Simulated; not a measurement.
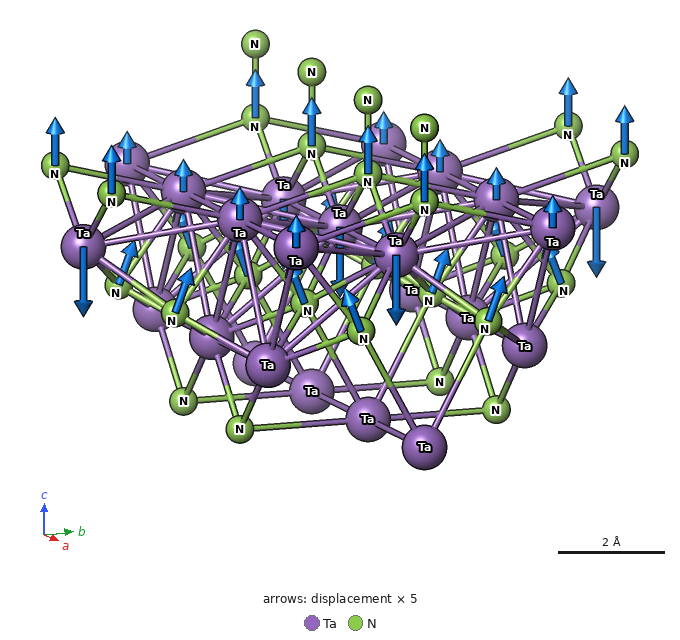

This is a constrained relaxation of a slab of composition Ta$_{4}$N$_{5}$ (cut from the P6/mmm phase). The starting structure is drawn; blue arrows show the displacements, 5 times their true length.

A ball-and-stick model of the atoms within 5.8 Å of the atom that moves most (axes of the 3 × 2 repeat of the cell, outlined in the plane, without the vacuum), seen slightly off an axis.

Case: N put at a top N site. The slab is the (1 0 0) face of TaN with N on it. 3 atoms are held fixed.

Level of theory: DFT PBEsol, scalar-relativistic, plane waves, PAW.

The input:
```yaml
crystal:
  lattice:
    - [2.903587389, 0.0, 0.0]
    - [0.0, 5.2050894135, 0.0]
    - [0.0, 0.0, 23.507739661]
  atoms:
    - { symbol: Ta, position: [0.0, 0.5, 0.3615830413] }
    - { symbol: "N", position: [0.0, 0.0, 0.3615830413] }
    - { symbol: Ta, position: [0.5, 0.0, 0.4255015596] }
    - { symbol: "N", position: [0.0, 0.2521432926, 0.4609379267] }
    - { symbol: "N", position: [0.0, 0.7478567074, 0.4609379267] }
    - { symbol: Ta, position: [0.5, 0.5, 0.5076494528] }
    - { symbol: Ta, position: [0.0, 0.0, 0.5333424101] }
    - { symbol: "N", position: [0.0, 0.5, 0.5627604636] }
    - { symbol: "N", position: [0.0, 0.5, 0.6231661011] }
basis:
  ecutwfc: 420
kpoints:
  mp_grid: { grid: [10, 6, 1] }
hamiltonian:
  xc: pbesol
scf:
  occupations: { method: gaussian, width: 0.1 }
output:
  forces: true
  eigenvalues: true
  write_density: true
  write_potential: true
  elf: true
  volumetric_format: npy
relax:
  adjacent_minimum: "off"
  f_tol: 0.03
  max_steps: 70
  constraints: [{ sites: [0, 1, 2] }]
efield:
  axis: 3
  dipole_correction: true
  ramp_width: 0.04
```

Run as
```bash
dft run input.yaml --threads 2 --pin off --max-ram 5120MiB --backend cpu --events-out ev --progress --plain --runs-dir out
```

**Which element moves most?**

Tantalum: up to 0.27 Å, against 0.19 Å for nitrogen.

**Describe the change and its energy.**

The atom that moves furthest is Ta6 (0.27 Å along the normal (−c)). By element the largest moves are Ta 0.27 Å, N 0.19 Å. The cell stays as it was. Near-neighbour distances that change, for instance: Ta6–N8 1.946 → 2.281 Å, N8–N9 1.420 → 1.179 Å, Ta1–N4 2.668 → 2.851 Å, Ta3–Ta6 3.241 → 3.085 Å. Bond angles that change, for instance: Ta6–N8–Ta6 96.5° → 79.0°, Ta1–N5–Ta6 98.7° → 88.0°, Ta6–N5–Ta7 87.9° → 98.1°. After 6 geometry steps the energy has fallen by 1.992 eV per cell of the calculation. The largest force component left free by the constraints goes from 8.4 to 0.0086 eV/Å.

Limits of the set-up: the cell has an odd number of electrons but was run without spin polarisation; the periodic images lie only 2.9 Å apart, so the values are limited by the cell's size.

The PBEsol relaxation behind this (9 atoms in its input) took 1.9 min of wall time on 2 threads of Intel Xeon Platinum 8488C (Sapphire Rapids), with a peak memory of 0.75 GiB. The host was shared, so the time is rough. The program was a development build.
